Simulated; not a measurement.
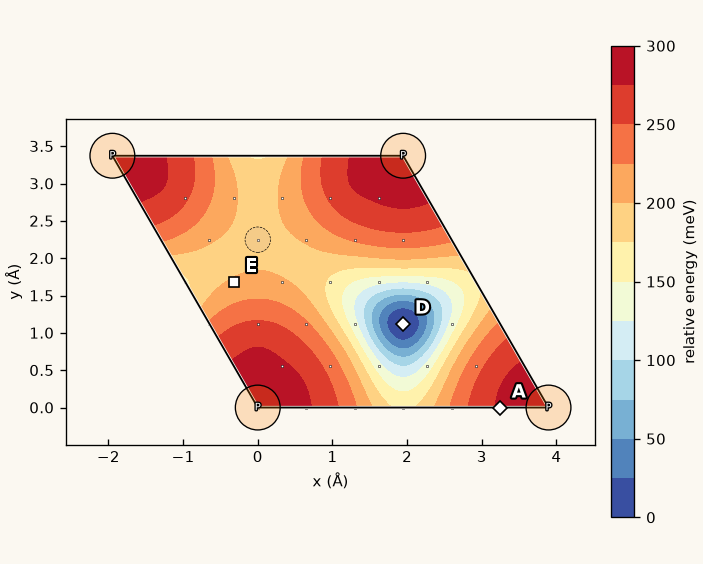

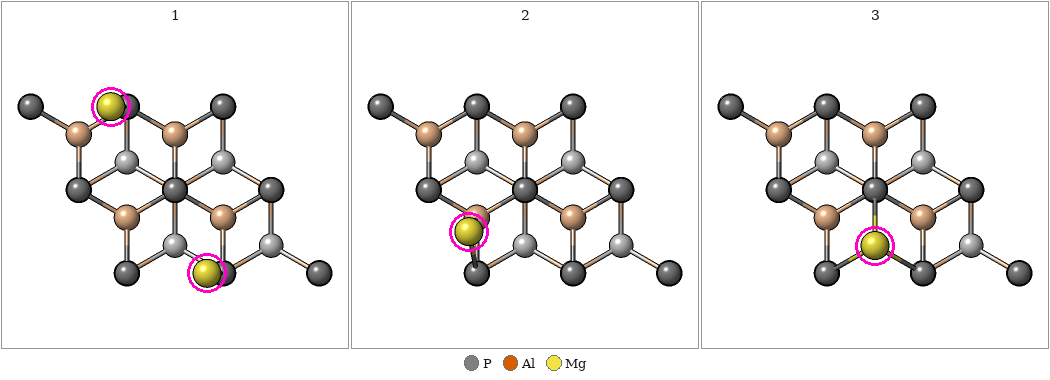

Mg on an AlP(111) slab cut from the F-43m phase, its upper half relaxed before the scan (16 atoms of substrate and one adsorbate in a 2 × 2 cell). 
- Mg is moved over the surface cell; relaxed at each place: the height of the adsorbate's atoms; substrate rigid; the origin of the map has the adsorbate above P9.
- Places are given modulo a cell vector. The map is drawn in real space over the plane of the surface.
- Grid: 6 × 6 points; 10 points were computed and 26 follow by symmetry.
- Places are given in fractions of the 1 × 1 surface cell.
- All energies are given in meV relative to the lowest grid point.
- The calculation used DFT PBE, scalar-relativistic, plane waves, PAW. Settings: cutoff 420 eV, k-mesh 6×6×1, gaussian smearing 0.05 eV, no spin polarisation.

Drawn: filled contours, dots at the grid points, labelled circles for the atoms of the top layer and small ones for the second layer, the outline of one cell of the plane, lettered points. Between grid points the surface is interpolated. The numbered pictures are the structures at these points, in random order. Rings mark the moved atoms.

> Which structure belongs to which point?

A is structure 1: (5/6, 0/6) of the cell vectors [nearest 1 P at 3.27 Å], 278 meV; D is structure 3: a threefold hollow, (4/6, 2/6) of the cell vectors, 0 meV; E is structure 2: (1/6, 3/6) of the cell vectors [nearest 1 P at 3.07 Å], 203 meV.

PAW datasets: the set soft_1.

The run behind this (17 atoms in its input) took 45 min (wall time) on one thread of Arm Neoverse V1. Command: `dft run input.yaml --threads 1 --pin off --max-ram 3072MiB --backend cpu --events-out ev --progress --plain --runs-dir out`. The host was shared, and the program was a development build.
